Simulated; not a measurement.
# MoTe$_{2}$: a changed input and its effect

System: MoTe$_{2}$ (6 atoms in the cell).
Method of run A: DFT PBE, scalar-relativistic, plane waves, PAW, no spin polarisation.

The structure derives from a Materials Project entry. Text and figures count atoms from 1; the logs count them from 0 in places.

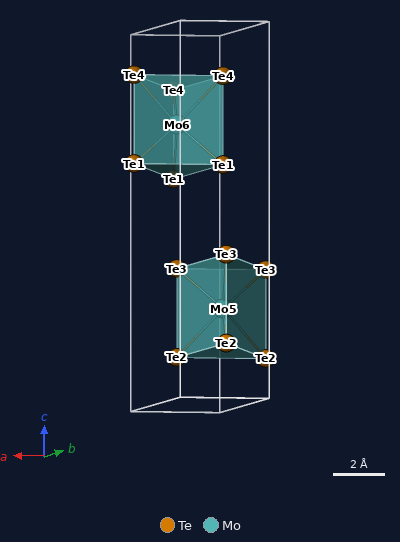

The structure as given in the input (polyhedral view of the cell of the calculation, seen at an oblique angle; polyhedra are completed across the faces of the cell; atoms are numbered from 1 in the order of the input). An atom can appear more than once, as a periodic image.

### Input, run A
```yaml
crystal:
  lattice:
    - [3.5566633355, 0.0, 0.0]
    - [-1.7783316678, 3.0801608012, 0.0]
    - [0.0, 0.0, 15.3316098646]
  atoms:
    - { symbol: Te, position: [0.3333333333, 0.6666666667, 0.6320701658] }
    - { symbol: Te, position: [0.6666666667, 0.3333333333, 0.1320701658] }
    - { symbol: Te, position: [0.6666666667, 0.3333333333, 0.3679298342] }
    - { symbol: Te, position: [0.3333333333, 0.6666666667, 0.8679298342] }
    - { symbol: Mo, position: [0.3333333333, 0.6666666667, 0.25] }
    - { symbol: Mo, position: [0.6666666667, 0.3333333333, 0.75] }
basis:
  ecutwfc: 420
kpoints:
  mp_grid: { grid: [12, 12, 2] }
  band_path: { path: [VBM, CBM], npoints: 2 }
hamiltonian:
  xc: pbe
scf:
  occupations: { method: gaussian, width: 0.02 }
output:
  forces: true
  stress: true
  eigenvalues: true
checkpoint:
  read: start.run
  write: ck
  compress: false
  write_wavefunctions: false
  write_every: 100000
```

Command:
```bash
dft run input.yaml --threads 1 --pin off --max-ram 2560MiB --backend cpu --events-out ev --progress --plain --runs-dir out
```

Hardware: 1 thread of Arm Neoverse V2, 24 GiB of memory available, shared host.

### Output, shortened to warnings, some set-up lines, iterations and results (run A)
```
Basis set: ecut = 420 eV, 3237 PW (Γ), exchange–correlation on 48×48×216 points (8 copies of the dense FFT grid, shifted against one another)
Symmetry: 24 space group operations
k-points: 38 of 288
Initial density: read from a saved state, or passed on in memory by an earlier SCF of this step, an earlier step, the calling program or the single point that the run made first
[...]
SCF iter   1: F=—  HF=-37833.483216 eV  |F-HF|=—  |Δ(HF+E_count)|=         —  Δρ=4.68e-7  dr2=4.60e-10  ethr=1.17e-7  ⟨swp⟩=4.1  Hψ=14494  notcnv=0
SCF iter   2: F=—  HF=-37833.483207 eV  |F-HF|=—  |Δ(HF+E_count)|=   9.14e-6  Δρ=2.95e-7  dr2=2.66e-10  ethr=1.00e-12  ⟨swp⟩=7.6  Hψ=9049  notcnv=0
SCF iter   3: F=-37833.483207 eV  HF=-37833.483207 eV  |F-HF|=1.46e-11  |Δ(HF+E_count)|=  2.91e-11  Δρ=1.36e-7  dr2=3.04e-11  ethr=1.00e-12  ⟨swp⟩=1.0  Hψ=4408  notcnv=0
SCF 1 converged in 3 iterations: F = -37833.483207 eV  dr2 = 3.04e-11
NSCF: frozen V_eff on 28 k-points
NSCF: frozen V_eff on 28 k-points
NSCF: frozen V_eff on 28 k-points
NSCF: frozen V_eff on 28 k-points
NSCF: frozen V_eff on 21 k-points
NSCF: frozen V_eff on 3 k-points
NSCF: frozen V_eff on 16 k-points
NSCF: frozen V_eff on 6 k-points
NSCF: frozen V_eff on 16 k-points
NSCF: frozen V_eff on 3 k-points
NSCF: frozen V_eff on 13 k-points
NSCF: frozen V_eff on 3 k-points
NSCF: frozen V_eff on 13 k-points
NSCF: frozen V_eff on 7 k-points
NSCF: frozen V_eff on 7 k-points
NSCF: frozen V_eff on 3 k-points
SCF converged after 3 iterations
Free energy (F): -37833.483207 eV
Harris-Foulkes:  -37833.483207 eV  (|F-HF|=1.46e-11)
Internal energy: -37833.483207 eV  (E = F + TS)
E sigma→0 (E₀):  -37833.483207 eV
Fermi energy:    11.003308 eV
--- Per-component energies (eV) ---
  E_band       = -1311.276060
  E_kinetic    = 1605.465909
  E_local      = -9257.149689  (includes V_loc(G=0)·N_el)
  E_nonlocal   = -952.869211
  E_hartree    = 4989.052335
  E_xc         = -864.039051
  E_vxc        = -874.530291  (∫ρ·V_xc dr)
  E_paw        = -25053.801258  (= ΣΔE_a)
  E_vpaw       = -1810.296214  (= ΣTr[D̂ρ^β])
  E_aug_tail   = -0.000677  (compensation charges beyond the density's cutoff)
  E_ewald      = -8300.141565
  E_smearing   = -0.000000  (= −TS)
  E_closure    = -0.000000  (closes the sum)
  Σ components = -37833.483207   (vs F -37833.483207, Δ=0.00e0)
--- Forces (eV/Å), atoms counted from 1 ---
  atom   1  Te    -0.00000000     0.00000000    -0.00060914
  atom   2  Te    -0.00000000    -0.00000000    -0.00060914
  atom   3  Te    -0.00000000    -0.00000000     0.00060914
  atom   4  Te     0.00000000     0.00000000     0.00060914
  atom   5  Mo     0.00000000     0.00000000     0.00000000
  atom   6  Mo    -0.00000000    -0.00000000     0.00000000
  max |Σ_I F_I| component: 1.73e-17 eV/Å
--- Stress (GPa, compression-positive) ---
        0.001355       0.000000       0.000000
        0.000000       0.001355       0.000000
        0.000000       0.000000       0.007288
  P = ⅓ Tr σ = 0.0033 GPa (0.033 kbar)
```

The input of run B differs as follows (lines with − go, lines with + come):
```diff
-    - [3.5566633355, 0.0, 0.0]
-    - [-1.7783316678, 3.0801608012, 0.0]
-    - [0.0, 0.0, 15.3316098646]
+    - [3.4155576044, 0.0, 0.0]
+    - [-1.7077788022, 2.9579596535, 0.0]
+    - [0.0, 0.0, 13.1568857082]
-    - { symbol: Te, position: [0.3333333333, 0.6666666667, 0.6320701658] }
-    - { symbol: Te, position: [0.6666666667, 0.3333333333, 0.1320701658] }
-    - { symbol: Te, position: [0.6666666667, 0.3333333333, 0.3679298342] }
-    - { symbol: Te, position: [0.3333333333, 0.6666666667, 0.8679298342] }
+    - { symbol: Te, position: [0.3333333333, 0.6666666667, 0.6110831685] }
+    - { symbol: Te, position: [0.6666666667, 0.3333333333, 0.1110831685] }
+    - { symbol: Te, position: [0.6666666667, 0.3333333333, 0.3889168315] }
+    - { symbol: Te, position: [0.3333333333, 0.6666666667, 0.8889168315] }
-  mp_grid: { grid: [12, 12, 2] }
+  mp_grid: { grid: [12, 12, 4] }
```

How does run B compare with run A?

With the same functional and potentials, run B lies 109.9 meV per atom higher (other lines of the input change too). The gap on the mesh goes from 1.02 to 0.24 eV. The pressure goes from 0.00 to 10.01 GPa. The volume per atom goes from 27.99 to 22.15 Å³. The irreducible k-points go from 38 to 57. The plane waves at Γ go from 3237 to 2611.

### Output, shortened to warnings, some set-up lines, iterations and results (run B)
```
Basis set: ecut = 420 eV, 2611 PW (Γ), exchange–correlation on 48×48×180 points (8 copies of the dense FFT grid, shifted against one another)
Symmetry: 24 space group operations
k-points: 57 of 576
Initial density: read from a saved state, or passed on in memory by an earlier SCF of this step, an earlier step, the calling program or the single point that the run made first
[...]
SCF iter   1: F=—  HF=-37832.823528 eV  |F-HF|=—  |Δ(HF+E_count)|=         —  Δρ=6.02e-7  dr2=3.82e-10  ethr=9.08e-8  ⟨swp⟩=4.0  Hψ=21258  notcnv=0
SCF iter   2: F=-37832.823528 eV  HF=-37832.823528 eV  |F-HF|=1.02e-10  |Δ(HF+E_count)|=   1.75e-7  Δρ=3.05e-7  dr2=9.50e-11  ethr=1.00e-12  ⟨swp⟩=3.9  Hψ=8960  notcnv=0
SCF iter   3: F=-37832.823528 eV  HF=-37832.823528 eV  |F-HF|=1.46e-11  |Δ(HF+E_count)|=  4.37e-11  Δρ=1.98e-7  dr2=3.93e-11  ethr=1.00e-12  ⟨swp⟩=1.0  Hψ=3192  notcnv=0
SCF iter   4: F=-37832.823528 eV  HF=-37832.823528 eV  |F-HF|=1.46e-11  |Δ(HF+E_count)|=    0.00e0  Δρ=1.10e-7  dr2=1.24e-11  ethr=1.00e-12  ⟨swp⟩=1.0  Hψ=3192  notcnv=0
SCF iter   5: F=-37832.823528 eV  HF=-37832.823528 eV  |F-HF|=7.28e-12  |Δ(HF+E_count)|=  1.46e-11  Δρ=8.29e-8  dr2=7.19e-12  ethr=1.00e-12  ⟨swp⟩=1.0  Hψ=3192  notcnv=0
SCF iter   6: F=-37832.823528 eV  HF=-37832.823528 eV  |F-HF|=0.00e0  |Δ(HF+E_count)|=  7.28e-12  Δρ=6.61e-8  dr2=4.58e-12  ethr=1.00e-12  ⟨swp⟩=1.2  Hψ=6806  notcnv=0
SCF 1 converged in 6 iterations: F = -37832.823528 eV  dr2 = 4.58e-12
NSCF: frozen V_eff on 28 k-points
NSCF: frozen V_eff on 28 k-points
NSCF: frozen V_eff on 28 k-points
NSCF: frozen V_eff on 28 k-points
NSCF: frozen V_eff on 2 k-points
NSCF: frozen V_eff on 9 k-points
NSCF: frozen V_eff on 22 k-points
NSCF: frozen V_eff on 3 k-points
NSCF: frozen V_eff on 20 k-points
NSCF: frozen V_eff on 10 k-points
NSCF: frozen V_eff on 18 k-points
NSCF: frozen V_eff on 13 k-points
NSCF: frozen V_eff on 7 k-points
NSCF: frozen V_eff on 12 k-points
NSCF: frozen V_eff on 18 k-points
NSCF: frozen V_eff on 4 k-points
NSCF: frozen V_eff on 3 k-points
SCF converged after 6 iterations
Free energy (F): -37832.823528 eV
Harris-Foulkes:  -37832.823528 eV  (|F-HF|=0.00e0)
Internal energy: -37832.823528 eV  (E = F + TS)
E sigma→0 (E₀):  -37832.823528 eV
Fermi energy:    15.166034 eV
--- Per-component energies (eV) ---
  E_band       = -950.471982
  E_kinetic    = 1618.532684
  E_local      = -6095.850606  (includes V_loc(G=0)·N_el)
  E_nonlocal   = -952.141877
  E_hartree    = 3586.283045
  E_xc         = -870.200043
  E_vxc        = -883.005117  (∫ρ·V_xc dr)
  E_paw        = -25054.246034  (= ΣΔE_a)
  E_vpaw       = -1810.572321  (= ΣTr[D̂ρ^β])
  E_aug_tail   = -0.000599  (compensation charges beyond the density's cutoff)
  E_ewald      = -10065.200098
  E_smearing   = -0.000000  (= −TS)
  E_closure    = 0.000000  (closes the sum)
  Σ components = -37832.823528   (vs F -37832.823528, Δ=0.00e0)
--- Forces (eV/Å), atoms counted from 1 ---
  atom   1  Te    -0.00000000     0.00000000    -0.00500913
  atom   2  Te     0.00000000    -0.00000000    -0.00500913
  atom   3  Te     0.00000000    -0.00000000     0.00500913
  atom   4  Te    -0.00000000     0.00000000     0.00500913
  atom   5  Mo     0.00000000     0.00000000     0.00000000
  atom   6  Mo     0.00000000    -0.00000000     0.00000000
  max |Σ_I F_I| component: 1.62e-17 eV/Å
--- Stress (GPa, compression-positive) ---
        9.979393       0.000000       0.000000
       -0.000000       9.979393       0.000000
        0.000000       0.000000      10.056292
  P = ⅓ Tr σ = 10.0050 GPa (100.050 kbar)
```

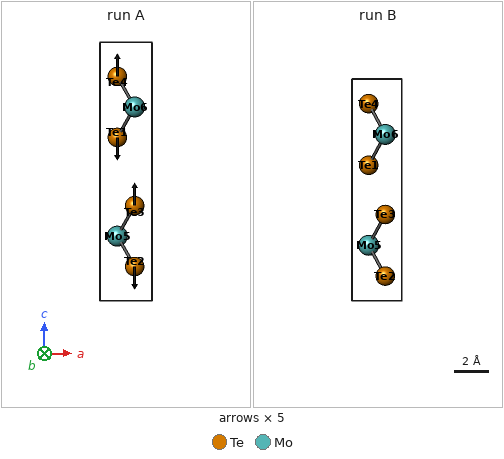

The two input geometries at one scale (ball-and-stick view of the cell of the calculation, along the b axis). The black arrows on the first give the shifts of the atoms relative to the cell, magnified 5 times. The largest moves relative to the cell, 0.28 Å, are those of Te1, Te2, Te3 and Te4. Mo stays in place. The drawn cell changes as follows: a = b 3.557 → 3.416 Å (−4.0 %), c 15.332 → 13.157 Å (−14.2 %); the volume changes by −20.9 %. Among the contacts that change: Te1–Mo6 2.736 → 2.689 Å.

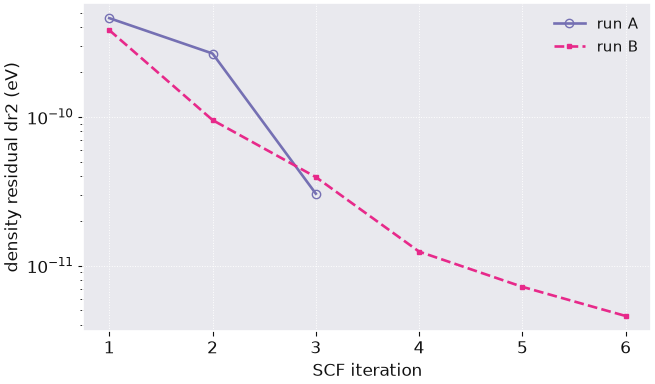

Convergence of the two runs: density residual dr2 against the SCF iteration. Run A takes 3 iterations in all, and run B takes 6.

### The two runs side by side

| quantity | run A | run B |
| --- | --- | --- |
| outcome | converged | converged |
| free energy per atom (eV) | −6305.5805 | −6305.4706 |
| gap on the mesh (eV) | 1.02 | 0.24 |
| pressure (GPa) | 0.00 | 10.01 |
| volume per atom (Å³) | 27.99 | 22.15 |
| largest force (eV/Å) | 0.001 | 0.005 |
| irreducible k-points | 38 | 57 |
| plane waves at Γ | 3237 | 2611 |
| wall time (shared host) | 53 s | 50 s |

For run B: The cell is under a pressure of 10.0 GPa at this level, so it is not at its volume of zero pressure.
